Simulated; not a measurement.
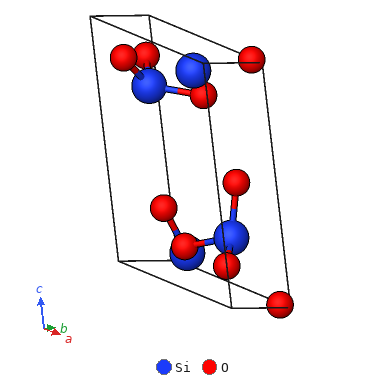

System: SiO₂, space group Ima2 (No. 46). The picture shows the cell.

Input of the run:
```
crystal:
  lattice:
    - [-4.8916187552, 4.2678755913, 2.5450833425]
    - [4.8916187552, -4.2678755913, 2.5450833425]
    - [4.8916187552, 4.2678755913, -2.5450833425]
  atoms:
    - { symbol: Si, position: [0.8490420977, 0.4081892972, 0.2579490837] }
    - { symbol: Si, position: [0.1502402135, 0.591093014, 0.7420509163] }
    - { symbol: Si, position: [0.8490420977, 0.091093014, 0.9408528005] }
    - { symbol: Si, position: [0.1502402135, 0.9081892972, 0.0591471995] }
    - { symbol: O, position: [0.5036141563, 0.2324549876, 0.1563636943] }
    - { symbol: O, position: [0.0760912933, 0.347250462, 0.8436363057] }
    - { symbol: O, position: [0.5036141563, 0.847250462, 0.7711591687] }
    - { symbol: O, position: [0.0760912933, 0.7324549876, 0.2288408313] }
    - { symbol: O, position: [0.8750938617, 0.2270459599, 0.1480479017] }
    - { symbol: O, position: [0.0789980582, 0.7270459599, 0.8519520983] }
    - { symbol: O, position: [0.9385462792, 0.4385462792, 0.5] }
    - { symbol: O, position: [0.9385462792, 0.9385462792, 0.0] }
basis:
  ecutwfc: 420
kpoints:
  mp_grid: { grid: [6, 6, 6] }
hamiltonian:
  xc: lda
scf:
  occupations: { method: fixed }
output:
  forces: true
  stress: true
  eigenvalues: true
  polarization: {}
elastic:
  mode: relaxed_ion
  stencil: two_point
```

Launched with:
```bash
dft run input.yaml --threads 4 --pin off --max-ram 12288MiB --backend cpu --events-out ev --progress --plain --runs-dir out
```

Computed with an electronic-structure code: proper piezoelectric stress tensor of an insulator from Berry phases at small strains, Voigt columns xx yy zz yz xz xy, Cartesian axes of the cell vectors; plane waves with PAW datasets, Γ-centred k mesh. Level: LDA, no spin polarisation.

wave cutoff 420 eV; k mesh 6×6×6; occupations fixed; pressure 0 GPa; ions relaxed; strain amplitude 0.002.

Predict the piezoelectric tensor e in Voigt notation.

The largest component is e32 = −0.186 C/m². Five components exceed 1 % of the largest: e15 = −0.047, e24 = −0.040, e31 = −0.176, e32 = −0.186, e33 = 0.128 C/m².

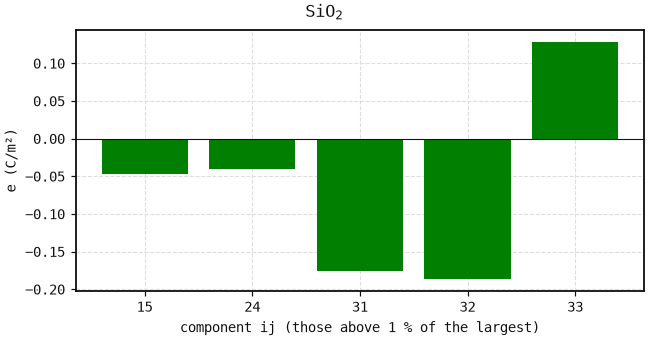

Run time: a run of the LDA elastic-constant calculation behind this (12 atoms in its input) took 18 min of wall time on 4 threads of AMD EPYC 7R43 (Zen 3), with a peak memory of 1.1 GiB. The host was shared with other jobs. The program was a development build.
